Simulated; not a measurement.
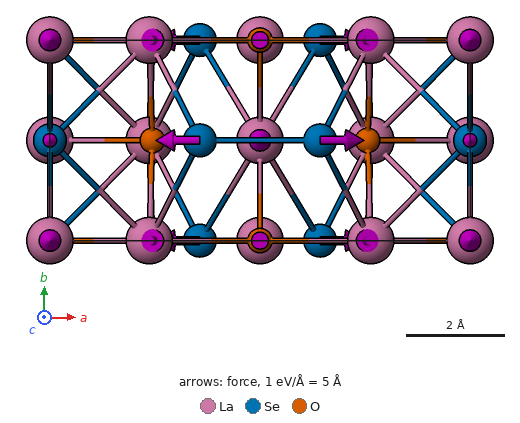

Starting geometry of solid La₄Se₃O₄ (set up in Amm2) with the computed forces as purple arrows. A ball-and-stick model of the conventional cell (2 times the calculation's cell), seen along the c axis. Lengths and directions refer to the drawn axes.

The start goes back to a measured structure.

Method: DFT, PAW plane waves, r2SCAN.

The input:
```yaml
crystal:
  lattice:
    - [-8.627375, 0.0, 0.0]
    - [0.0, -4.117296, 0.0]
    - [0.0, 2.058648, 6.619259]
  atoms:
    - { symbol: La, position: [0.0, 1.0e-05, 2.0e-05] }
    - { symbol: La, position: [0.5, 0.01807, 0.03614] }
    - { symbol: La, position: [0.76359, 0.6856, 0.3712] }
    - { symbol: La, position: [0.23641, 0.6856, 0.3712] }
    - { symbol: Se, position: [0.6431, 0.35729, 0.71458] }
    - { symbol: Se, position: [0.3569, 0.35729, 0.71458] }
    - { symbol: Se, position: [0.0, 0.31153, 0.62306] }
    - { symbol: O, position: [0.7562, 0.0897, 0.1794] }
    - { symbol: O, position: [0.2438, 0.0897, 0.1794] }
    - { symbol: O, position: [0.0, 0.5871, 0.1742] }
    - { symbol: O, position: [0.5, 0.6169, 0.2338] }
  symmetry: { tolerance: 0.0003 }
kpoints:
  mp_grid: { grid: [3, 5, 5], shift: [0, 0, 0] }
magnetization:
  spin_polarized: false
scf:
  occupations: { method: gaussian, width: 0.2815 }
  lower_state_search: "off"
hamiltonian:
  pseudopotentials: { kind: paw }
  xc: r2scan
basis:
  ecutwfc: 500
  fft_grid_basis: typed
relax:
  max_steps: 40
  cell: { p_target: 0.0 }
  f_tol: 0.03
output:
  forces: true
  stress: true
  eigenvalues: true
  populations: true
  elf: true
  write_potential: true
  volumetric_format: npy
  dos:
    e_range: [-12, 8]
    de: 0.05
    projected: { site_lists: { La: [La], O: [O], Se: [Se] } }
  bader: false
checkpoint:
  read: saved_state
```

Run as
```bash
dft run input.yaml --threads 2 --pin off --max-ram 3584MiB --backend cpu --events-out ev --progress --plain --runs-dir out
```

> What follows when this structure is relaxed?

It isn't relaxed: the largest force vector, on La1, is 0.25 eV/Å. The final displacements follow the starting forces only in part (cosine between the two patterns 0.57). The largest moves relative to the cell, 0.035 Å, are those of Se5 and Se6. Se6 goes roughly along +a. Largest moves by element: Se 0.035 Å, O 0.032 Å, La 0.016 Å. The drawn cell changes as follows: a 8.627 → 8.550 Å (−0.9 %), b 4.117 → 4.111 Å (−0.1 %), c 13.239 → 13.256 Å (+0.1 %); the volume changes by −0.9 %. Some distances before and after: Se5–Se6 2.469 → 2.516 Å, La3–O11 2.449 → 2.430 Å, La1–O8 2.415 → 2.398 Å, La3–Se5 3.238 → 3.222 Å. The space group stays Amm2 (No. 38). Over 4 accepted moves (6 points after the start) the energy falls by 1.8 meV per atom. Largest force component: 0.25 eV/Å at the start, 0.012 eV/Å at the end. The pressure goes from −1.00 to −0.01 GPa. The line search rejected the trial step at point 1 of the run, counted from 0. At 1 point the geometry stayed and the basis and grid were re-selected for the new cell (energy shift of less than 0.05 meV per atom at most each time). The run took 2.2 min on 2 threads of AMD EPYC 9R45 96-Core Processor (Zen 5), with other jobs on the host, peak memory 1.1 GiB.
